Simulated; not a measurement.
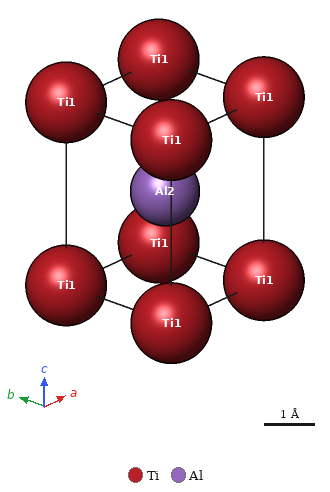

Figure 1. The structure as given in the input (spheres-only view of the cell of the calculation, seen at an oblique angle; atoms are numbered from 1 in the order of the input). An atom can appear more than once, as a periodic image.

# TiAl: one change and its effect

System: TiAl (2 atoms in the cell).
Method of run 1: Kohn-Sham DFT of a periodic cell, PBEsol, built-in PAW, no spin polarisation.

The structure derives from an entry of the Crystallography Open Database. Text and figures count atoms from 1; the logs count them from 0 in places.

**The input, run 1**
```yaml
crystal:
  lattice:
    - [2.8373, 0.0, 0.0]
    - [0.0, 2.8373, 0.0]
    - [0.0, 0.0, 4.0591]
  atoms:
    - { symbol: Ti, position: [0.0, 0.0, 0.0] }
    - { symbol: Al, position: [0.5, 0.5, 0.5] }
hamiltonian:
  xc: pbesol
  pseudopotentials: { kind: paw }
kpoints:
  mp_grid: { grid: [9, 9, 7] }
scf:
  occupations: { method: fermi_dirac, width: 0.05 }
output:
  forces: true
  stress: true
  eigenvalues: true
relax:
  f_tol: 0.01
  max_steps: 40
  cell: { stress_tol: 0.05 }
```

Command:
```bash
dft run input.yaml --threads 2 --pin off --max-ram 5632MiB --backend cpu --events-out ev --progress --plain --runs-dir out
```

Hardware: 2 threads of Arm Neoverse V1, 24 GiB of memory available, shared host.

**Output, shortened to warnings, some set-up lines, iterations and results (run 1)**
```
Basis set: ecut = 420 eV, 657 PW (Γ), exchange–correlation on 40×40×60 points (8 copies of the dense FFT grid, shifted against one another)
Symmetry: 16 space group operations
k-points: 60 of 567
Initial density: superposition of atomic densities (neutral atoms: chi_scale 0, normalization atom), corrected by the library's trained network
[...]
SCF iter   1: F=—  HF=-2999.256088 eV  |F-HF|=—  |Δ(HF+E_count)|=         —  Δρ=4.57e-3  dr2=4.80e-3  ethr=1.77e-3  ⟨swp⟩=5.0  Hψ=3648  notcnv=0
SCF iter   2: F=—  HF=-2999.254940 eV  |F-HF|=—  |Δ(HF+E_count)|=   1.15e-3  Δρ=2.28e-3  dr2=1.92e-3  ethr=3.20e-5  ⟨swp⟩=2.5  Hψ=1536  notcnv=0
SCF iter   3: F=—  HF=-2999.254548 eV  |F-HF|=—  |Δ(HF+E_count)|=   3.93e-4  Δρ=4.02e-4  dr2=5.30e-5  ethr=1.28e-5  ⟨swp⟩=2.1  Hψ=1008  notcnv=0
SCF iter   4: F=—  HF=-2999.254523 eV  |F-HF|=—  |Δ(HF+E_count)|=   2.46e-5  Δρ=1.32e-4  dr2=5.50e-6  ethr=3.54e-7  ⟨swp⟩=2.1  Hψ=965  notcnv=0
SCF iter   5: F=—  HF=-2999.254523 eV  |F-HF|=—  |Δ(HF+E_count)|=   4.63e-7  Δρ=4.20e-5  dr2=5.50e-7  ethr=3.67e-8  ⟨swp⟩=1.0  Hψ=723  notcnv=0
[... 38 lines ...]
SCF iter   4: F=—  HF=-2999.268906 eV  |F-HF|=—  |Δ(HF+E_count)|=  2.58e-10  Δρ=5.95e-7  dr2=1.32e-10  ethr=7.51e-12  ⟨swp⟩=2.0  Hψ=911  notcnv=0
SCF iter   5: F=-2999.268906 eV  HF=-2999.268906 eV  |F-HF|=9.09e-13  |Δ(HF+E_count)|=  1.00e-11  Δρ=1.15e-7  dr2=2.70e-12  ethr=1.00e-12  ⟨swp⟩=2.0  Hψ=874  notcnv=0
SCF iter   6: F=-2999.268906 eV  HF=-2999.268906 eV  |F-HF|=9.09e-13  |Δ(HF+E_count)|=  9.09e-13  Δρ=2.00e-8  dr2=2.07e-13  ethr=1.00e-12  ⟨swp⟩=3.0  Hψ=2575  notcnv=0
SCF 6 converged in 6 iterations: F = -2999.268906 eV  dr2 = 2.07e-13
relax step   6: F+E_penalty+E_count = -2999.26890639 eV  Δ(F+E_penalty+E_count) = +2.089e-4 eV  max|allowed force component| = 9.861e-31 eV/Å  Δτ_max = 0.0000 Å  P = -0.012 …
basis re-selected at this cell: Δ(F+E_penalty+E_count) = +2.089e-4 eV, ΔP = -0.013 GPa vs the last step (what re-selecting the basis moved, of the pressure what is left beyond the Pulay correction that the steps carried, after the strain that the cell walked since its last selection, with what the …
SCF converged after 6 iterations
Free energy (F): -2999.268906 eV
Harris-Foulkes:  -2999.268906 eV  (|F-HF|=9.09e-13)
Internal energy: -2999.252267 eV  (E = F + TS)
E sigma→0 (E₀):  -2999.260587 eV
Entropy (-TS):   -0.016639 eV (-8.319 meV/atom)
Fermi energy:    11.231639 eV
--- Per-component energies (eV) ---
  E_band       = -159.357091
  E_kinetic    = 297.367769
  E_local      = -1065.393551  (includes V_loc(G=0)·N_el)
  E_nonlocal   = 20.571830
  E_hartree    = 457.438300
  E_xc         = -136.979012
  E_vxc        = -151.802905  (∫ρ·V_xc dr)
  E_paw        = -1477.925874  (= ΣΔE_a)
  E_vpaw       = -174.976937  (= ΣTr[D̂ρ^β])
  E_aug_tail   = 0.000117  (compensation charges beyond the density's cutoff)
  E_ewald      = -1094.490370
  E_core_change = 0.158523  (= ΣΔE_core)
  E_smearing   = -0.016639  (= −TS)
  E_closure    = -0.000000  (closes the sum)
  Σ components = -2999.268906   (vs F -2999.268906, Δ=0.00e0)
--- Forces (eV/Å), atoms counted from 1 ---
  atom   1  Ti    -0.00000000    -0.00000000     0.00000000
  atom   2  Al     0.00000000     0.00000000     0.00000000
  max |Σ_I F_I| component: 7.89e-31 eV/Å
--- Stress (GPa, compression-positive) ---
       -0.014283       0.000000       0.000000
        0.000000      -0.014283       0.000000
        0.000000       0.000000      -0.006084
  P = ⅓ Tr σ = -0.0115 GPa (-0.115 kbar)
--- Relaxed structure (5 steps of the walk, 5 accepted, 1 SCFs on fresh bases) ---
  F+E_penalty+E_count = -2999.26890639 eV   max|allowed force component| = 9.861e-31 eV/Å   (the final SCF, on the basis selected at the relaxed cell)
  cell:  # Å, volume = 31.5796 Å³
    - [2.7956051953420262, 1.7626372733792808e-34, 0.0]
    - [1.7626372733792808e-34, 2.7956051953420262, 0.0]
    - [0.0, 0.0, 4.040685592243264]
  atoms:
    - { symbol: Ti, position: [4.2424354676700465e-36, -7.954566501881337e-37, 0.0] }
    - { symbol: Al, position: [0.49999999999999994, 0.49999999999999994, 0.49999999999999994] }
```

Run 2 used a changed input.

**The two runs side by side**

| quantity | run 1 | run 2 |
| --- | --- | --- |
| outcome | converged | converged |
| free energy per atom (eV) | −1499.6345 | −1500.0818 |
| energy per atom, smearing taken to zero (eV) | −1499.6303 | −1500.0776 |
| gap on the mesh (eV) | 0.00 | 0.00 |
| pressure (GPa) | −0.01 | 0.01 |
| volume per atom (Å³) | 15.79 | 15.26 |
| largest force (eV/Å) | 0.000 | 0.000 |
| SCF iterations | 36 | 44 |
| irreducible k-points | 60 | 60 |
| wall time (shared host) | 5.3 s | 7 s |

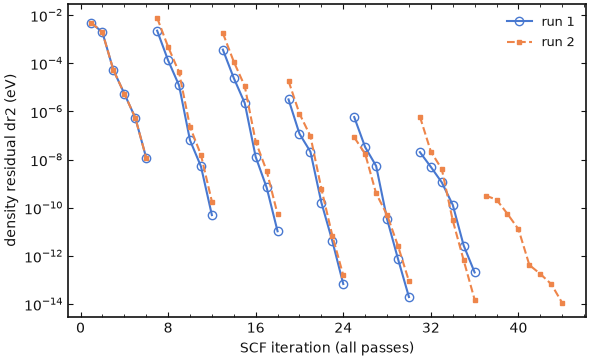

Figure 2. Convergence of the two runs: density residual dr2 against the SCF iteration. A break in a curve parts two SCF passes. Run 1 takes 36 iterations in all, and run 2 takes 44.

What was changed in the input?

The change (lines with − go, lines with + come):
```diff
+  dispersion: d3bjatm
```

The total energies belong to different models, so their difference says nothing on which is more stable or more accurate. The volume per atom goes from 15.79 to 15.26 Å³. The SCF takes 44 iterations over all geometry steps against 36.

**Output, shortened to warnings, some set-up lines, iterations and results (run 2)**
```
Basis set: ecut = 420 eV, 657 PW (Γ), exchange–correlation on 40×40×60 points (8 copies of the dense FFT grid, shifted against one another)
Symmetry: 16 space group operations
k-points: 60 of 567
Initial density: superposition of atomic densities (neutral atoms: chi_scale 0, normalization atom), corrected by the library's trained network
[...]
SCF iter   1: F=—  HF=-3000.109412 eV  |F-HF|=—  |Δ(HF+E_count)|=         —  Δρ=4.57e-3  dr2=4.80e-3  ethr=1.77e-3  ⟨swp⟩=5.0  Hψ=3648  notcnv=0
SCF iter   2: F=—  HF=-3000.108265 eV  |F-HF|=—  |Δ(HF+E_count)|=   1.15e-3  Δρ=2.28e-3  dr2=1.92e-3  ethr=3.20e-5  ⟨swp⟩=2.5  Hψ=1536  notcnv=0
SCF iter   3: F=—  HF=-3000.107872 eV  |F-HF|=—  |Δ(HF+E_count)|=   3.93e-4  Δρ=4.02e-4  dr2=5.30e-5  ethr=1.28e-5  ⟨swp⟩=2.1  Hψ=1008  notcnv=0
SCF iter   4: F=—  HF=-3000.107848 eV  |F-HF|=—  |Δ(HF+E_count)|=   2.46e-5  Δρ=1.32e-4  dr2=5.50e-6  ethr=3.54e-7  ⟨swp⟩=2.1  Hψ=965  notcnv=0
SCF iter   5: F=—  HF=-3000.107847 eV  |F-HF|=—  |Δ(HF+E_count)|=   4.63e-7  Δρ=4.20e-5  dr2=5.50e-7  ethr=3.67e-8  ⟨swp⟩=1.0  Hψ=723  notcnv=0
[... 48 lines ...]
SCF iter   6: F=-3000.163585 eV  HF=-3000.163585 eV  |F-HF|=9.09e-13  |Δ(HF+E_count)|=    0.00e0  Δρ=3.32e-8  dr2=1.79e-13  ethr=1.00e-12  ⟨swp⟩=1.0  Hψ=720  notcnv=0
SCF iter   7: F=-3000.163585 eV  HF=-3000.163585 eV  |F-HF|=4.55e-13  |Δ(HF+E_count)|=  9.09e-13  Δρ=2.10e-8  dr2=6.75e-14  ethr=1.00e-12  ⟨swp⟩=1.0  Hψ=720  notcnv=0
SCF iter   8: F=-3000.163585 eV  HF=-3000.163585 eV  |F-HF|=0.00e0  |Δ(HF+E_count)|=  4.55e-13  Δρ=8.35e-9  dr2=1.12e-14  ethr=1.00e-12  ⟨swp⟩=2.1  Hψ=2089  notcnv=0
SCF 7 converged in 8 iterations: F = -3000.163585 eV  dr2 = 1.12e-14
relax step   7: F+E_penalty+E_count = -3000.16358454 eV  Δ(F+E_penalty+E_count) = +1.883e-6 eV  max|allowed force component| = 1.972e-31 eV/Å  Δτ_max = 0.0000 Å  P = +0.007 …
basis re-selected at this cell: Δ(F+E_penalty+E_count) = +1.883e-6 eV, ΔP = -0.000 GPa vs the last step (what re-selecting the basis moved, of the pressure what is left beyond the Pulay correction that the steps carried, after the strain that the cell walked since its last selection, with what the …
SCF converged after 8 iterations
Free energy (F): -3000.163585 eV
Harris-Foulkes:  -3000.163585 eV  (|F-HF|=0.00e0)
Internal energy: -3000.146905 eV  (E = F + TS)
E sigma→0 (E₀):  -3000.155245 eV
Entropy (-TS):   -0.016680 eV (-8.340 meV/atom)
Fermi energy:    11.687323 eV
--- Per-component energies (eV) ---
  E_band       = -152.217122
  E_kinetic    = 298.861685
  E_local      = -1048.323437  (includes V_loc(G=0)·N_el)
  E_nonlocal   = 20.780365
  E_hartree    = 452.141509
  E_xc         = -137.546102
  E_vxc        = -152.541598  (∫ρ·V_xc dr)
  E_paw        = -1478.148919  (= ΣΔE_a)
  E_vpaw       = -175.277270  (= ΣTr[D̂ρ^β])
  E_aug_tail   = 0.000115  (compensation charges beyond the density's cutoff)
  E_ewald      = -1107.161942
  E_disp       = -0.908702  (pairwise vdW)
  E_core_change = 0.158523  (= ΣΔE_core)
  E_smearing   = -0.016680  (= −TS)
  E_closure    = -0.000000  (closes the sum)
  Σ components = -3000.163585   (vs F -3000.163585, Δ=0.00e0)
--- Forces (eV/Å), atoms counted from 1 ---
  atom   1  Ti     0.00000000    -0.00000000     0.00000000
  atom   2  Al     0.00000000     0.00000000     0.00000000
  max |Σ_I F_I| component: 1.97e-31 eV/Å
--- Stress (GPa, compression-positive) ---
       -0.004760       0.000000       0.000000
        0.000000      -0.004760       0.000000
        0.000000       0.000000       0.031256
  P = ⅓ Tr σ = 0.0072 GPa (0.072 kbar)
--- Relaxed structure (5 steps of the walk, 5 accepted, 2 SCFs on fresh bases) ---
  F+E_penalty+E_count = -3000.16358454 eV   max|allowed force component| = 1.972e-31 eV/Å   (the final SCF, on the basis selected at the relaxed cell)
  cell:  # Å, volume = 30.5211 Å³
    - [2.7650068062598065, -2.27006315510968e-33, 0.0]
    - [-2.27006315510968e-33, 2.7650068062598065, 0.0]
    - [0.0, 0.0, 3.9921520554095555]
  atoms:
    - { symbol: Ti, position: [-6.787896748272075e-35, 8.385438854066577e-36, 0.0] }
    - { symbol: Al, position: [0.5, 0.5, 0.5] }
```
